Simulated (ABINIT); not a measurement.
Geometry relaxation, with input and output: SnS (part 1 of 2)

The run: geometry relaxation of SnS (Fm-3m, 2 atoms in the cell). Method and program: Kohn-Sham DFT of a periodic cell, PBEsol, PseudoDojo NC SR PBEsol v0.4.1 standard, no spin polarisation (ABINIT 10.8.3).

The structure derives from an entry of the Crystallography Open Database.

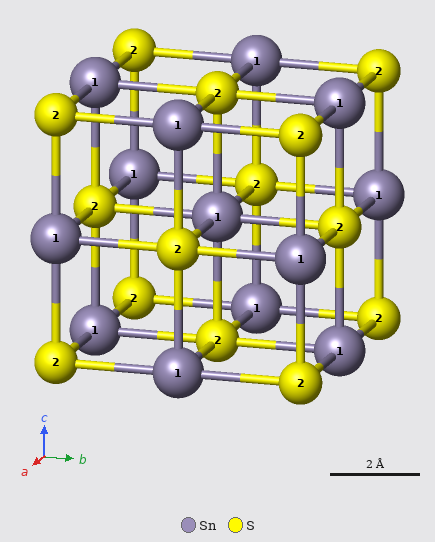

The structure as given in the input (ball-and-stick view of the cell 4 times as large as that of the calculation, set on its symmetry axes, seen slightly off an axis; atoms are numbered from 1 in the order of the input). Near neighbours in the crystal (not all of them lie inside the picture): Sn has 6 S at 2.90 Å; S has 6 Sn at 2.90 Å.

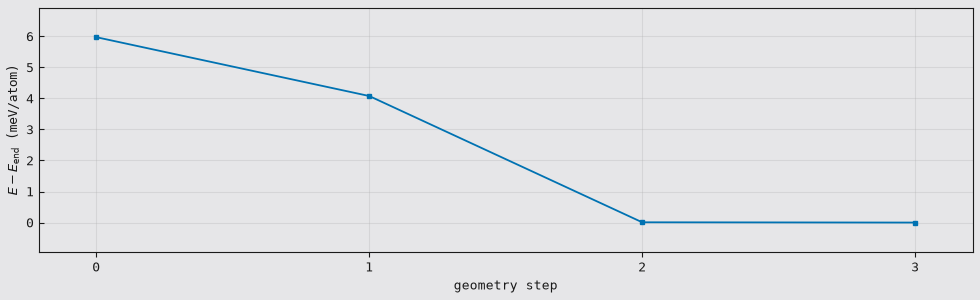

Progress of the relaxation, step by step (steps are counted from 0).

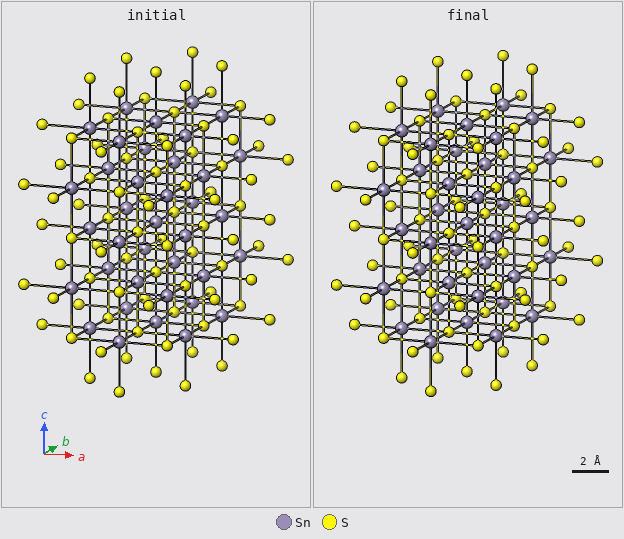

Before (left) and after (right) the relaxation, at one scale (ball-and-stick view of the cell 4 times as large as that of the calculation, set on its symmetry axes, repeated 1 × 2 × 2, with bonded neighbours outside it, seen slightly off an axis). The energy falls by 6.0 meV per atom in 3 geometry steps. All forces vanish by symmetry, so only the cell relaxes. No atom moves by more than 0.005 Å relative to the cell. The drawn cell changes as follows: a = b = c 5.800 → 5.729 Å (−1.2 %); the volume changes by −3.6 %. Among the contacts that change: Sn1–S2 2.900 → 2.865 Å. The space group stays Fm-3m (No. 225). (Atoms are counted from 1 in the order of the input.)

The input and output of the run follow.

## Input file
```
# Pseudopotentials
pp_dirpath "./"
pseudos "Sn.upf, S.upf"

# Structure
acell 4.1012193309 4.1012193309 4.1012193309 Angstrom
rprim
     0.0000000000     0.7071067812     0.7071067812
     0.7071067812     0.0000000000     0.7071067812
     0.7071067812     0.7071067812     0.0000000000
ntypat 2
znucl 50 16
natom 2
typat 1 2
chkprim 0
chksymtnons 0
tolsym 1.0e-6
xred
            1/2            1/2            1/2
            0.0            0.0            0.0

# Plane-wave basis
ecut 979.609905 eV
ecutsm 0.5

# k points
kptopt 1
ngkpt 6 6 6
nshiftk 1
shiftk 0.0 0.0 0.0

# Exchange and correlation
ixc -116133

# Bands and occupations
nband 14
occopt 3
tsmear 0.05 eV

# SCF cycle
nstep 80
tolvrs 1.0e-12

# Output
iomode 3
prteig 0
prtebands 0
prtwf 0
prtden 0

# Relaxation
ionmov 2
optcell 2
ntime 50
tolmxf 2.0e-5
dilatmx 1.08
```

Run as:
```bash
abinit run.abi > log 2>&1
```

## Log
```
.Version 10.8.3 of ABINIT
 Symmetries : space group Fm -3 m (#225); Bravais cF (face-center cubic)
================================================================================
 Values of the parameters that define the memory need of the present run
     intxc =       0    ionmov =       2      iscf =       7    lmnmax =       6
     lnmax =       6     mgfft =      48  mpssoang =       3    mqgrid =    3001
     natom =       2  nloc_mem =       1    nspden =       1   nspinor =       1
    nsppol =       1      nsym =      48    n1xccc =    2501    ntypat =       2
    occopt =       3   xclevel =       2
       mpw =        4304          nfft =      110592          nkpt =          16
================================================================================
================================================================================

--------------------------------------------------------------------------------
------------- Echo of variables that govern the present computation ------------
--------------------------------------------------------------------------------
 -outvars: echo values of preprocessed input variables --------
            acell      7.7501813177E+00  7.7501813177E+00  7.7501813177E+00 Bohr
              amu      1.18710000E+02  3.20660000E+01
          chkprim           0
      chksymtnons           0
          dilatmx      1.08000000E+00
             ecut      3.60000000E+01 Hartree
           ecutsm      5.00000000E-01 Hartree
           ionmov           2
              ixc     -116133
         kptrlatt        6    0    0      0    6    0      0    0    6
          kptrlen      4.65010879E+01
            natom           2
            nband          14
            ngfft          48      48      48
             nkpt          16
            nstep          80
             nsym          48
            ntime          50
           ntypat           2
           occopt           3
          optcell           2
           prtden           0
        prtebands           0
           prteig           0
            prtwf           0
            rprim      0.0000000000E+00  7.0710678120E-01  7.0710678120E-01
                       7.0710678120E-01  0.0000000000E+00  7.0710678120E-01
                       7.0710678120E-01  7.0710678120E-01  0.0000000000E+00
          spgroup         225
           tolmxf      2.00000000E-05
           tolsym      1.00000000E-06
           tolvrs      1.00000000E-12
           tsmear      1.83746611E-03 Hartree
            typat      1  2
           xangst      2.9000000001E+00  2.9000000001E+00  2.9000000001E+00
                       0.0000000000E+00  0.0000000000E+00  0.0000000000E+00
            xcart      5.4802057653E+00  5.4802057653E+00  5.4802057653E+00
                       0.0000000000E+00  0.0000000000E+00  0.0000000000E+00
             xred      5.0000000000E-01  5.0000000000E-01  5.0000000000E-01
                       0.0000000000E+00  0.0000000000E+00  0.0000000000E+00
            znucl       50.00000   16.00000

================================================================================

 chkinp: Checking input parameters for consistency.

================================================================================
== DATASET  1 ==================================================================

--- !DatasetInfo
iteration_state: {dtset: 1, }
dimensions: {natom: 2, nkpt: 16, mband: 14, nsppol: 1, nspinor: 1, nspden: 1, mpw: 4304, }
cutoff_energies: {ecut:  36.0, pawecutdg:  -1.0, }
electrons: {nelect:   2.00000000E+01, charge:   0.00000000E+00, occopt:   3.00000000E+00, tsmear:   1.83746611E-03, }
meta: {optdriver: 0, ionmov: 2, optcell: 2, iscf: 7, paral_kgb: 0, }
...

 Real(R)+Recip(G) space primitive vectors, cartesian coordinates (Bohr,Bohr^-1):
 R(1)=  0.0000000  5.4802058  5.4802058  G(1)= -0.0912374  0.0912375  0.0912375
 R(2)=  5.4802058  0.0000000  5.4802058  G(2)=  0.0912375 -0.0912374  0.0912375
 R(3)=  5.4802058  5.4802058  0.0000000  G(3)=  0.0912375  0.0912375 -0.0912374
 Unit cell volume ucvol=  3.2917026E+02 bohr^3
 Angles (23,13,12)=  6.00000000E+01  6.00000000E+01  6.00000000E+01 degrees

 getcut: wavevector=  0.0000  0.0000  0.0000  ngfft=  48  48  48
         ecut(hartree)=     41.990   => boxcut(ratio)=   2.12319

--- Pseudopotential description ------------------------------------------------
- pspini: atom type   1  psp file is ./Sn.upf
  50.00000  14.00000  180301                  znucl, zion, pspdat
12 -116133 2 -1 1628                          pspcod,pspxc,lmax,lloc,mmax
     nproj     2     2     2

- pspini: atom type   2  psp file is ./S.upf
  16.00000   6.00000  180301                  znucl, zion, pspdat
12 -116133 2 -1 1146                          pspcod,pspxc,lmax,lloc,mmax
     nproj     2     2     2

   8.23285299E+02                                ecore*ucvol(ha*bohr**3)
--------------------------------------------------------------------------------

================================================================================

=== [ionmov= 2] Broyden-Fletcher-Goldfarb-Shanno method (forces)
================================================================================

--- Iteration: ( 1/50) Internal Cycle: (1/1)
--------------------------------------------------------------------------------

---SELF-CONSISTENT-FIELD CONVERGENCE--------------------------------------------

--- !BeginCycle
iteration_state: {dtset: 1, itime: 1, icycle: 1, }
solver: {iscf: 7, nstep: 80, nline: 4, wfoptalg: 0, }
tolerances: {tolvrs: 1.00E-12, }
...

     iter   Etot(hartree)      deltaE(h)  residm     vres2
 ETOT  1  -89.480633425233    -8.948E+01 3.939E-01 1.992E+02
 ETOT  2  -89.673571617193    -1.929E-01 5.832E-03 6.267E+01
 ETOT  3  -89.680306727261    -6.735E-03 2.677E-03 2.785E-01
 ETOT  4  -89.680318680397    -1.195E-05 1.830E-03 3.640E-02
 ETOT  5  -89.680324257918    -5.578E-06 8.207E-04 1.190E-03
 ETOT  6  -89.680324299943    -4.202E-08 4.343E-04 1.597E-04
 ETOT  7  -89.680324315845    -1.590E-08 1.596E-04 5.517E-07
 ETOT  8  -89.680324315878    -3.362E-11 8.092E-05 2.306E-09
 ETOT  9  -89.680324315874     4.277E-12 2.812E-05 3.928E-11
 ETOT 10  -89.680324315876    -1.805E-12 3.484E-05 6.420E-14

 At SCF step   10       vres2   =  6.42E-14 < tolvrs=  1.00E-12 =>converged.

 Cartesian components of stress tensor (hartree/bohr^3)
  sigma(1 1)=  7.16809698E-05  sigma(3 2)=  0.00000000E+00
  sigma(2 2)=  7.16809698E-05  sigma(3 1)=  0.00000000E+00
  sigma(3 3)=  7.16809698E-05  sigma(2 1)=  0.00000000E+00

--- !ResultsGS
iteration_state: {dtset: 1, itime: 1, icycle: 1, }
comment   : Summary of ground state results
lattice_vectors:
- [  0.0000000,   5.4802058,   5.4802058, ]
- [  5.4802058,   0.0000000,   5.4802058, ]
- [  5.4802058,   5.4802058,   0.0000000, ]
lattice_lengths: [   7.75018,    7.75018,    7.75018, ]
lattice_angles: [ 60.000,  60.000,  60.000, ] # degrees, (23, 13, 12)
lattice_volume:   3.2917026E+02
convergence: {deltae: -1.805E-12, res2:  6.420E-14, residm:  3.484E-05, diffor: null, }
etotal    :  -8.96803243E+01
entropy   :   0.00000000E+00
fermie    :   2.04826243E-01
cartesian_stress_tensor: # hartree/bohr^3
- [  7.16809698E-05,   0.00000000E+00,   0.00000000E+00, ]
- [  0.00000000E+00,   7.16809698E-05,   0.00000000E+00, ]
- [  0.00000000E+00,   0.00000000E+00,   7.16809698E-05, ]
pressure_GPa:  -2.1089E+00
xred      :
- [  5.0000E-01,   5.0000E-01,   5.0000E-01, Sn]
- [  0.0000E+00,   0.0000E+00,   0.0000E+00,  S]
cartesian_forces: # hartree/bohr
- [ -0.00000000E+00,  -0.00000000E+00,  -0.00000000E+00, ]
- [ -0.00000000E+00,  -0.00000000E+00,  -0.00000000E+00, ]
force_length_stats: {min:   0.00000000E+00, max:   0.00000000E+00, mean:   0.00000000E+00, }
...

 Integrated electronic density in atomic spheres:
 ------------------------------------------------
 Atom  Sphere_radius  Integrated_density
    1        2.00000         10.53217738
    2        2.00000          3.82626247

---OUTPUT-----------------------------------------------------------------------

 Cartesian coordinates (xcart) [bohr]
  5.48020576526091E+00  5.48020576526091E+00  5.48020576526091E+00
  0.00000000000000E+00  0.00000000000000E+00  0.00000000000000E+00
 Reduced coordinates (xred)
  5.00000000000000E-01  5.00000000000000E-01  5.00000000000000E-01
  0.00000000000000E+00  0.00000000000000E+00  0.00000000000000E+00
 Cartesian forces (fcart) [Ha/bohr]; max,rms= 0.00000E+00 0.00000E+00 (free atoms)
 -0.00000000000000E+00 -0.00000000000000E+00 -0.00000000000000E+00
 -0.00000000000000E+00 -0.00000000000000E+00 -0.00000000000000E+00
 Gradient of E wrt nuclear positions in reduced coordinates (gred)
  0.00000000000000E+00  0.00000000000000E+00  0.00000000000000E+00
  0.00000000000000E+00  0.00000000000000E+00  0.00000000000000E+00
 Scale of Primitive Cell (acell) [bohr]
  7.75018131767976E+00  7.75018131767976E+00  7.75018131767976E+00
 Real space primitive translations (rprimd) [bohr]
  0.00000000000000E+00  5.48020576526091E+00  5.48020576526091E+00
  5.48020576526091E+00  0.00000000000000E+00  5.48020576526091E+00
  5.48020576526091E+00  5.48020576526091E+00  0.00000000000000E+00
 Unitary Cell Volume (ucvol) [Bohr^3]=  3.29170260670683E+02
 Angles (23,13,12)= [degrees]
  6.00000000000000E+01  6.00000000000000E+01  6.00000000000000E+01
 Lengths [Bohr]
  7.75018131782721E+00  7.75018131782721E+00  7.75018131782721E+00
 Stress tensor in cartesian coordinates (strten) [Ha/bohr^3]
  7.16809698334837E-05  0.00000000000000E+00  0.00000000000000E+00
  0.00000000000000E+00  7.16809698334811E-05  0.00000000000000E+00
  0.00000000000000E+00  0.00000000000000E+00  7.16809698334828E-05
 Total energy (etotal) [Ha]= -8.96803243158759E+01

--- Iteration: ( 2/50) Internal Cycle: (1/1)
--------------------------------------------------------------------------------

---SELF-CONSISTENT-FIELD CONVERGENCE--------------------------------------------

--- !BeginCycle
iteration_state: {dtset: 1, itime: 2, icycle: 1, }
solver: {iscf: 7, nstep: 80, nline: 4, wfoptalg: 0, }
tolerances: {tolvrs: 1.00E-12, }
...

     iter   Etot(hartree)      deltaE(h)  residm     vres2
 ETOT  1  -89.680014235766    -8.968E+01 1.122E-04 6.950E+00
 ETOT  2  -89.680415278918    -4.010E-04 2.297E-05 4.417E-01
 ETOT  3  -89.680457865590    -4.259E-05 3.602E-06 8.201E-02
 ETOT  4  -89.680463523748    -5.658E-06 1.482E-05 2.336E-03
 ETOT  5  -89.680463716306    -1.926E-07 1.927E-06 7.780E-05
 ETOT  6  -89.680463724456    -8.150E-09 8.441E-06 1.204E-06
 ETOT  7  -89.680463724521    -6.553E-11 9.956E-07 1.089E-08
 ETOT  8  -89.680463724529    -7.887E-12 5.149E-06 6.986E-11
 ETOT  9  -89.680463724528     1.336E-12 6.129E-07 6.160E-13

 At SCF step    9       vres2   =  6.16E-13 < tolvrs=  1.00E-12 =>converged.

 Cartesian components of stress tensor (hartree/bohr^3)
  sigma(1 1)=  5.98497782E-05  sigma(3 2)=  0.00000000E+00
  sigma(2 2)=  5.98497782E-05  sigma(3 1)=  0.00000000E+00
  sigma(3 3)=  5.98497782E-05  sigma(2 1)=  0.00000000E+00

--- !ResultsGS
iteration_state: {dtset: 1, itime: 2, icycle: 1, }
comment   : Summary of ground state results
lattice_vectors:
- [  0.0000000,   5.4684210,   5.4684210, ]
- [  5.4684210,   0.0000000,   5.4684210, ]
- [  5.4684210,   5.4684210,   0.0000000, ]
lattice_lengths: [   7.73352,    7.73352,    7.73352, ]
lattice_angles: [ 60.000,  60.000,  60.000, ] # degrees, (23, 13, 12)
lattice_volume:   3.2705125E+02
convergence: {deltae:  1.336E-12, res2:  6.160E-13, residm:  6.129E-07, diffor: null, }
etotal    :  -8.96804637E+01
entropy   :   0.00000000E+00
fermie    :   2.07783493E-01
cartesian_stress_tensor: # hartree/bohr^3
- [  5.98497782E-05,   0.00000000E+00,   0.00000000E+00, ]
- [  0.00000000E+00,   5.98497782E-05,   0.00000000E+00, ]
- [  0.00000000E+00,   0.00000000E+00,   5.98497782E-05, ]
pressure_GPa:  -1.7608E+00
xred      :
- [  5.0000E-01,   5.0000E-01,   5.0000E-01, Sn]
- [  0.0000E+00,   0.0000E+00,   0.0000E+00,  S]
cartesian_forces: # hartree/bohr
- [ -0.00000000E+00,  -0.00000000E+00,  -0.00000000E+00, ]
- [ -0.00000000E+00,  -0.00000000E+00,  -0.00000000E+00, ]
force_length_stats: {min:   0.00000000E+00, max:   0.00000000E+00, mean:   0.00000000E+00, }
...

 Integrated electronic density in atomic spheres:
```
